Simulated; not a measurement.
# Two runs on InGaN₂

System: InGaN₂ (P3m1, 4 atoms in the cell).
Method of the first run: DFT PBEsol, scalar-relativistic, plane waves, PAW, no spin polarisation.

The structure derives from a Materials Project entry. Text and figures count atoms from 1; the logs count them from 0 in places.

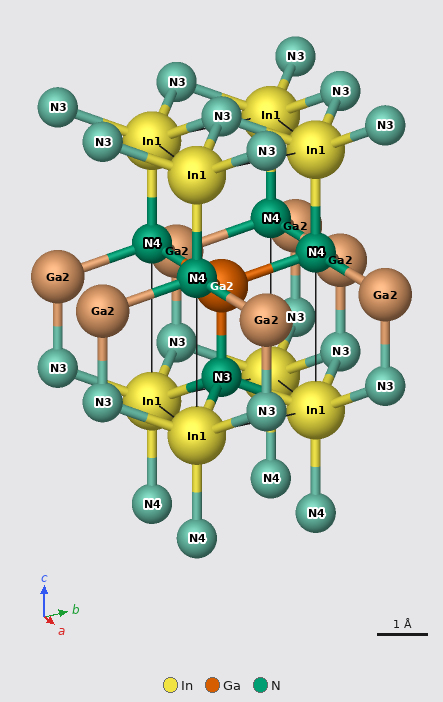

Fig. 1: The structure as given in the input (ball-and-stick view of the cell of the calculation, seen slightly off an axis; neighbours outside the cell are drawn fainter; atoms are numbered from 1 in the order of the input).

### Input, the first run
```yaml
crystal:
  lattice:
    - [3.3995006411, 0.0, 0.0]
    - [-1.6997503206, 2.9440539154, 0.0]
    - [0.0, 0.0, 5.3520585745]
  atoms:
    - { symbol: In, position: [0.0, 0.0, 0.9971100051] }
    - { symbol: Ga, position: [0.6666666667, 0.3333333333, 0.4959163618] }
    - { symbol: "N", position: [0.6666666667, 0.3333333333, 0.1460088809] }
    - { symbol: "N", position: [0.0, 0.0, 0.6025637522] }
basis:
  ecutwfc: 420
kpoints:
  mp_grid: { grid: [12, 12, 8] }
hamiltonian:
  xc: pbesol
scf:
  occupations: { method: gaussian, width: 0.03 }
output:
  forces: true
  stress: true
  eigenvalues: true
```

Launched with:
```bash
dft run input.yaml --threads 1 --pin off --max-ram 2560MiB --backend cpu --events-out ev --progress --plain --runs-dir out
```

Hardware: 1 thread of Intel Xeon (Granite Rapids), 176 GiB of memory available, shared host.

### Output, shortened to warnings, some set-up lines, iterations and results (the first run)
```
Basis set: ecut = 420 eV, 1085 PW (Γ), exchange–correlation on 48×48×72 points (8 copies of the dense FFT grid, shifted against one another)
Symmetry: 6 space group operations
k-points: 131 of 1152 (time reversal used)
Initial density: superposition of atomic densities (neutral atoms: chi_scale 0, normalization atom), corrected by the library's trained network
[...]
SCF iter   1: F=—  HF=-10026.392244 eV  |F-HF|=—  |Δ(HF+E_count)|=         —  Δρ=1.36e-2  dr2=1.04e-1  ethr=1.77e-3  ⟨swp⟩=5.9  Hψ=12720  notcnv=0
SCF iter   2: F=—  HF=-10026.364681 eV  |F-HF|=—  |Δ(HF+E_count)|=   2.76e-2  Δρ=2.27e-3  dr2=2.20e-3  ethr=2.89e-4  ⟨swp⟩=2.0  Hψ=4924  notcnv=0
SCF iter   3: F=—  HF=-10026.364297 eV  |F-HF|=—  |Δ(HF+E_count)|=   3.85e-4  Δρ=1.04e-3  dr2=5.31e-4  ethr=6.11e-6  ⟨swp⟩=2.8  Hψ=5227  notcnv=0
SCF iter   4: F=—  HF=-10026.364267 eV  |F-HF|=—  |Δ(HF+E_count)|=   2.96e-5  Δρ=3.97e-4  dr2=1.02e-4  ethr=1.47e-6  ⟨swp⟩=2.0  Hψ=5231  notcnv=0
SCF iter   5: F=—  HF=-10026.364261 eV  |F-HF|=—  |Δ(HF+E_count)|=   6.18e-6  Δρ=1.63e-4  dr2=1.43e-5  ethr=2.84e-7  ⟨swp⟩=2.0  Hψ=4976  notcnv=0
SCF iter   6: F=—  HF=-10026.364251 eV  |F-HF|=—  |Δ(HF+E_count)|=   9.63e-6  Δρ=4.73e-5  dr2=1.20e-6  ethr=3.98e-8  ⟨swp⟩=2.0  Hψ=4962  notcnv=0
SCF iter   7: F=-10026.364252 eV  HF=-10026.364252 eV  |F-HF|=7.24e-8  |Δ(HF+E_count)|=   8.57e-7  Δρ=1.16e-5  dr2=7.99e-8  ethr=2.78e-10  ⟨swp⟩=3.6  Hψ=13106  notcnv=0
SCF 1 converged in 7 iterations: F = -10026.364252 eV  dr2 = 7.99e-8
SCF converged after 7 iterations
Free energy (F): -10026.364252 eV
Harris-Foulkes:  -10026.364252 eV  (|F-HF|=7.24e-8)
Internal energy: -10026.364252 eV  (E = F + TS)
E sigma→0 (E₀):  -10026.364252 eV
Fermi energy:    9.803000 eV
--- Per-component energies (eV) ---
  E_band       = -10.544983
  E_kinetic    = 619.929097
  E_local      = -3253.584569  (includes V_loc(G=0)·N_el)
  E_nonlocal   = 892.016010
  E_hartree    = 1401.789956
  E_xc         = -399.352371
  E_vxc        = -308.217861  (∫ρ·V_xc dr)
  E_paw        = -6285.769024  (= ΣΔE_a)
  E_vpaw       = -764.263570  (= ΣTr[D̂ρ^β])
  E_aug_tail   = 0.000109  (compensation charges beyond the density's cutoff)
  E_ewald      = -3002.548537
  E_core_change = 1.155078  (= ΣΔE_core)
  E_smearing   = -0.000000  (= −TS)
  E_closure    = -0.000000  (closes the sum)
  Σ components = -10026.364252   (vs F -10026.364252, Δ=0.00e0)
--- Forces (eV/Å), atoms counted from 1 ---
  atom   1  In     0.00000000    -0.00000000     0.57953978
  atom   2  Ga    -0.00000000     0.00000000     0.50829407
  atom   3  N     -0.00000000    -0.00000000    -0.68556616
  atom   4  N      0.00000000    -0.00000000    -0.40222348
  max |Σ_I F_I| component: 4.42e-5 eV/Å
--- Stress (GPa, compression-positive) ---
       -3.643769      -0.000000      -0.000000
        0.000000      -3.643769       0.000000
        0.000000       0.000000       9.344929
  P = ⅓ Tr σ = 0.6858 GPa (6.858 kbar)
```

The input of the second run differs as follows (lines with − go, lines with + come):
```diff
+  pseudopotentials: { kind: paw_fr }
+magnetization:
+  noncollinear: true
+  spin_orbit: true
```

What does this change do to the results?

Spin–orbit coupling is switched on. The total energies belong to different models, so their difference says nothing on which is more stable or more accurate. The SCF takes 10 iterations against 7. On the same kind of shared host the second run took about 3.4 times as long. The two runs start from different initial densities, which also moves the count.

### Output, shortened to warnings, some set-up lines, iterations and results (the second run)
```
Basis set: ecut = 420 eV, 1085 PW (Γ), exchange–correlation on 48×48×72 points (8 copies of the dense FFT grid, shifted against one another)
Symmetry: 6 space group operations + 6 with time reversal
k-points: 131 of 1152 (time reversal used)
Initial density: superposition of atomic densities (chi_scale 0.1, normalization cell, long waves kept (reshape's long-wave potential 0.06 eV rms))
[...]
SCF iter   1: F=—  HF=-10029.349927 eV  |F-HF|=—  |Δ(HF+E_count)|=         —  Δρ=8.03e-2  dr2=3.92e0  dr2_m=0.00e0 (ungated)  ethr=3.10e-3  |M|=0.00e0 ∫|m|=0.00e0 μB  …
SCF iter   2: F=—  HF=-10028.605091 eV  |F-HF|=—  |Δ(HF+E_count)|=   7.45e-1  Δρ=4.65e-2  dr2=1.13e0  dr2_m=0.00e0 (ungated)  ethr=3.10e-3  |M|=0.00e0 ∫|m|=0.00e0 μB  …
SCF iter   3: F=—  HF=-10028.341013 eV  |F-HF|=—  |Δ(HF+E_count)|=   2.64e-1  Δρ=1.81e-2  dr2=1.19e-1  dr2_m=0.00e0 (ungated)  ethr=3.10e-3  |M|=0.00e0 ∫|m|=0.00e0 μB  …
SCF iter   4: F=—  HF=-10028.316774 eV  |F-HF|=—  |Δ(HF+E_count)|=   2.42e-2  Δρ=2.80e-3  dr2=4.92e-3  dr2_m=0.00e0 (ungated)  ethr=3.31e-4  |M|=0.00e0 ∫|m|=0.00e0 μB  …
SCF iter   5: F=—  HF=-10028.317216 eV  |F-HF|=—  |Δ(HF+E_count)|=   4.43e-4  Δρ=1.80e-3  dr2=1.24e-3  dr2_m=0.00e0 (ungated)  ethr=1.37e-5  |M|=0.00e0 ∫|m|=0.00e0 μB  …
SCF iter   6: F=—  HF=-10028.317440 eV  |F-HF|=—  |Δ(HF+E_count)|=   2.24e-4  Δρ=4.36e-4  dr2=8.64e-5  dr2_m=0.00e0 (ungated)  ethr=3.45e-6  |M|=0.00e0 ∫|m|=0.00e0 μB  …
SCF iter   7: F=—  HF=-10028.317485 eV  |F-HF|=—  |Δ(HF+E_count)|=   4.52e-5  Δρ=2.27e-4  dr2=2.88e-5  dr2_m=0.00e0 (ungated)  ethr=2.40e-7  |M|=0.00e0 ∫|m|=0.00e0 μB  …
SCF iter   8: F=—  HF=-10028.317485 eV  |F-HF|=—  |Δ(HF+E_count)|=   2.77e-7  Δρ=8.00e-5  dr2=3.14e-6  dr2_m=0.00e0 (ungated)  ethr=8.00e-8  |M|=0.00e0 ∫|m|=0.00e0 μB  …
SCF iter   9: F=—  HF=-10028.317488 eV  |F-HF|=—  |Δ(HF+E_count)|=   2.32e-6  Δρ=1.60e-5  dr2=1.57e-7  dr2_m=0.00e0 (ungated)  ethr=8.72e-9  |M|=0.00e0 ∫|m|=0.00e0 μB  …
SCF iter  10: F=-10028.317488 eV  HF=-10028.317488 eV  |F-HF|=1.21e-9  |Δ(HF+E_count)|=   9.80e-8  Δρ=4.02e-6  dr2=8.89e-9  dr2_m=0.00e0 (ungated)  ethr=2.78e-10  |M|=0.00e0 …
SCF 1 converged in 10 iterations: F = -10028.317488 eV  dr2 = 8.89e-9
SCF converged after 10 iterations
Magnetization: |M| = 0.0000 μB,  M = (+0.0000, +0.0000, +0.0000) μB
Absolute magnetization: 0.0000 μB (∫|m|)
  site 0: m = (+0.0000, +0.0000, +0.0000) μB, |m| = 0.0000 μB  (R = 0.87 Å)
  site 1: m = (+0.0000, +0.0000, +0.0000) μB, |m| = 0.0000 μB  (R = 0.77 Å)
  site 2: m = (+0.0000, +0.0000, +0.0000) μB, |m| = 0.0000 μB  (R = 0.77 Å)
  site 3: m = (+0.0000, +0.0000, +0.0000) μB, |m| = 0.0000 μB  (R = 0.84 Å)
Free energy (F): -10028.317488 eV
Harris-Foulkes:  -10028.317488 eV  (|F-HF|=1.21e-9)
Internal energy: -10028.317488 eV  (E = F + TS)
E sigma→0 (E₀):  -10028.317488 eV
Fermi energy:    9.802306 eV
--- Per-component energies (eV) ---
  E_band       = -10.514371
  E_kinetic    = 619.992980
  E_local      = -3253.210408  (includes V_loc(G=0)·N_el)
  E_nonlocal   = 892.180854
  E_hartree    = 1401.625082
  E_xc         = -399.434853
  E_vxc        = -308.256098  (∫ρ·V_xc dr)
  E_paw        = -6288.083875  (= ΣΔE_a)
  E_vpaw       = -764.471347  (= ΣTr[D̂ρ^β])
  E_aug_tail   = 0.000109  (compensation charges beyond the density's cutoff)
  E_ewald      = -3002.548537
  E_core_change = 1.161160  (= ΣΔE_core)
  E_smearing   = -0.000000  (= −TS)
  E_closure    = -0.000000  (closes the sum)
  Σ components = -10028.317488   (vs F -10028.317488, Δ=0.00e0)
--- Forces (eV/Å), atoms counted from 1 ---
  atom   1  In     0.00000000    -0.00000000     0.57723701
  atom   2  Ga    -0.00000000     0.00000000     0.50980395
  atom   3  N     -0.00000000     0.00000000    -0.68977415
  atom   4  N      0.00000000    -0.00000000    -0.39725914
  max |Σ_I F_I| component: 7.68e-6 eV/Å
--- Stress (GPa, compression-positive) ---
       -3.714888       0.000000       0.000000
        0.000000      -3.714888       0.000000
        0.000000       0.000000       9.277116
  P = ⅓ Tr σ = 0.6158 GPa (6.158 kbar)
```

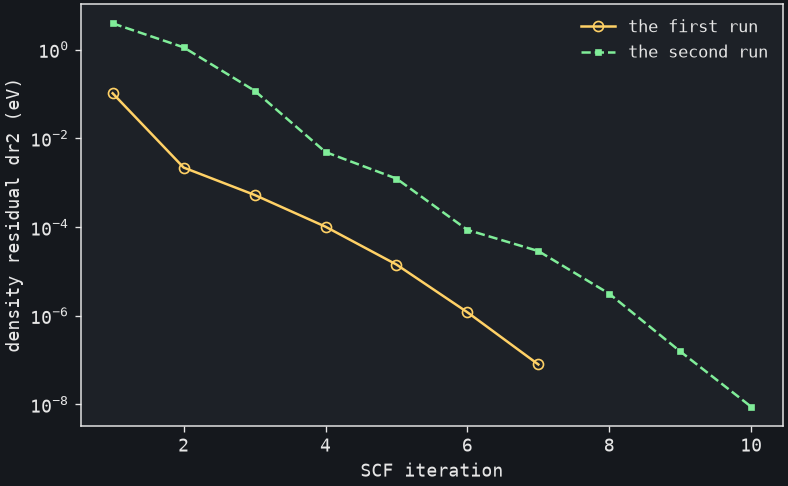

Fig. 2: Convergence of the two runs: density residual dr2 against the SCF iteration. The first run takes 7 iterations in all, and the second run takes 10.

### The two runs side by side

| quantity | the first run | the second run |
| --- | --- | --- |
| outcome | converged | converged |
| free energy per atom (eV) | −2506.5911 | −2507.0794 |
| gap on the mesh (eV) | 0.40 | 0.40 |
| pressure (GPa) | 0.69 | 0.62 |
| largest force (eV/Å) | 0.686 | 0.690 |
| SCF iterations | 7 | 10 |
| irreducible k-points | 131 | 131 |
| plane waves at Γ | 1085 | 1085 |
| net moment of the cell (μB) | – | 0.00 |
| absolute moment of the cell (μB) | – | 0.00 |
| wall time (shared host) | 13 s | 45 s |
